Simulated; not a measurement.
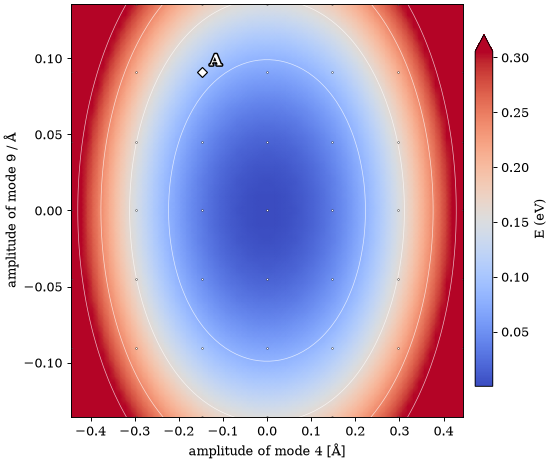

Al2Cu (P4/mmm, No. 123; 3 atoms in the cell). The energy is mapped over two normal modes frozen in (zone-centre modes of the 3-atom cell of this scan). First axis: amplitude of mode 4 (149 cm⁻¹), largest displacement. Second axis: amplitude of mode 9 (353 cm⁻¹), largest displacement. Nothing is relaxed (the cell and all other modes fixed). The scan uses a 7 × 7 grid; 16 points were computed and 33 follow by symmetry. Points are written as (first, second). Energies are in eV per cell, from the lowest grid point. Level of theory: DFT PBEsol, scalar-relativistic, plane waves, PAW. Settings: cutoff 520 eV, k-mesh 10×10×14 in the order of the run's cell vectors, gaussian smearing 0.15 eV, no spin polarisation.

In the figure: a smooth colour map with a few white contour lines, dots at the grid points, one colour for all values above the top of the scale, the point A. Between grid points the surface is interpolated.

### Which way does the force act at A, and how strong is it?

A, at (−0.148 Å, 0.091 Å), is not a stationary point. The computed force is 0.47 eV for each Å towards larger values of the first coordinate and 1.5 eV for each Å towards smaller values of the second coordinate.

PAW datasets: the set soft_1.

The run behind this (3 atoms in its input) took 11 min of wall time on 2 threads of Arm Neoverse N1. Command: `dft run input.yaml --threads 2 --pin off --max-ram 4096MiB --backend cpu --events-out ev --progress --plain --runs-dir out`. The host was shared, so the time is rough. The program was a development build.
